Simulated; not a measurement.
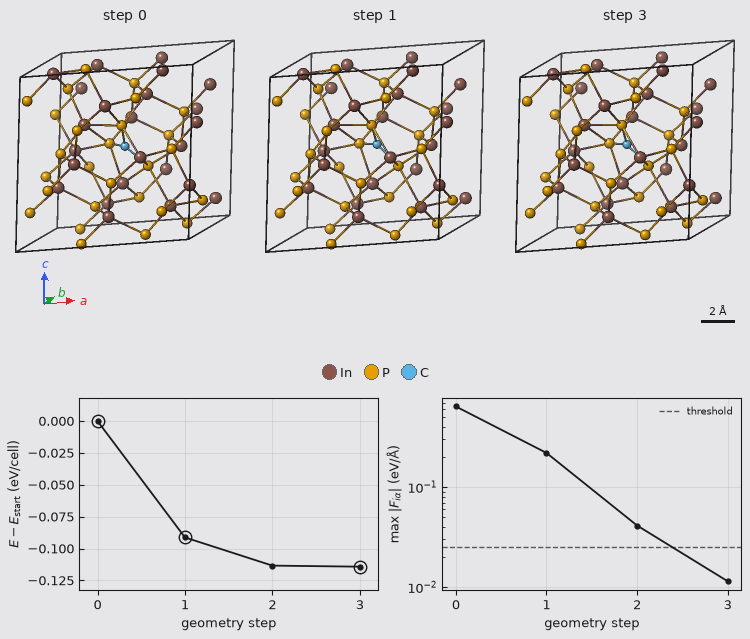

Frames of a relaxation of a defect cell of composition In$_{24}$P$_{24}$C (cell charge +1), marked on the history of the run. The picture is a ball-and-stick view of the cell of the calculation (origin shifted), seen slightly off an axis.

Case: C interstitial, charge +1, atoms relaxed at the host's cell.

All numbers below come from DFT PBE, scalar-relativistic, plane waves, PAW. Set-up: plane-wave cutoff 420 eV; k-point mesh 2 × 2 × 2; occupations gaussian; smearing width 0.01 eV; mesh shifted by (0.5, 0.5, 0.5); collinear spin; atoms relaxed in a fixed cell; force threshold 0.025 eV/Å; at most 45 steps.

> What happens along the run?

After 3 geometry steps the energy has fallen by 0.114 eV per cell of the calculation. The largest force component goes from 0.64 to 0.011 eV/Å. The atom that moves furthest is the C atom (0.18 Å along [1 1 1]). By element the largest moves are C 0.18 Å, In 0.08 Å, P 0.03 Å. The cell doesn't change. Near-neighbour distances that change, for instance: In–P 2.905 → 2.970 Å, In–P 2.591 → 2.615 Å, In–P 2.632 → 2.612 Å, In–P 2.581 → 2.564 Å. Bond angles that change, for instance: In–P–C 106.2° → 100.2°, In–P–C 157.7° → 162.2°, P–In–P 121.8° → 119.0°. From step 0 to 1: the C atom moves most (0.19 Å), energy −91.3 meV per cell of the calculation. From step 1 to 3: In atoms move most (0.03 Å), energy −22.9 meV per cell of the calculation.

```json
{"step": "0", "E − E(0), meV/atom": "0.00", "largest force component, eV/Å": "0.6406"}
{"step": "1", "E − E(0), meV/atom": "-1.86", "largest force component, eV/Å": "0.2201"}
{"step": "2", "E − E(0), meV/atom": "-2.31", "largest force component, eV/Å": "0.0414"}
{"step": "3", "E − E(0), meV/atom": "-2.33", "largest force component, eV/Å": "0.0115"}
```

Limits of the set-up: the cell is charged, on a uniform background, and energies carry no finite-size correction.

Timing: the PBE relaxation behind this (49 atoms in its input) took 5.6 min of wall time on 4 threads of AMD EPYC 7B13 (Zen 3), with a peak memory of 5.9 GiB. The command was `dft run input.yaml --threads 4 --pin off --max-ram 10240MiB --backend cpu --events-out ev --progress --plain --runs-dir out`. The machine was shared, so the time is rough. The program was a development build.
